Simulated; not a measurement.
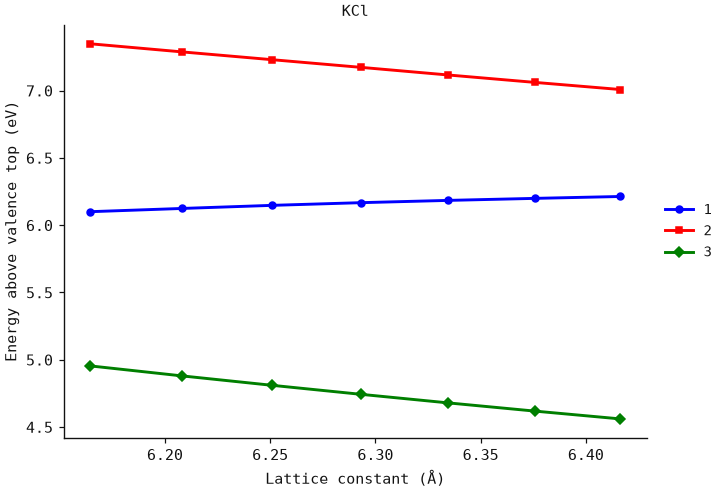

Lowest conduction level at each named k point, counted from the valence-band top at Γ. The curves are numbered.

System: rocksalt KCl, space group Fm-3m (No. 225), 2 atoms in the primitive cell. The cell is scaled uniformly. Computed with an electronic-structure code: LDA, built-in PAW, no spin polarisation, no spin-orbit coupling, 6×6×6 k mesh, 420 eV cutoff.

**Which curve belongs to which k point: L, X and Γ?**

1 is X; 2 is L; 3 is Γ. Γ falls by 0.39 eV, X rises by 0.11 eV and L falls by 0.34 eV.

**Which of these conduction levels is lowest, and does that change?**

The lowest is the one at Γ, over the whole range, so among these points the gap stays direct.

The PAW data sets were made with another functional. LDA, GGA and most meta-GGA functionals understate gaps.

Cost: 7 timed runs behind this (LDA single point; inputs of 2 atoms) took 0.8 to 0.98 s of wall time each (median 0.89 s), on one thread of Intel Xeon at 2.3 GHz. The hosts were shared with other jobs. The program was a development build.
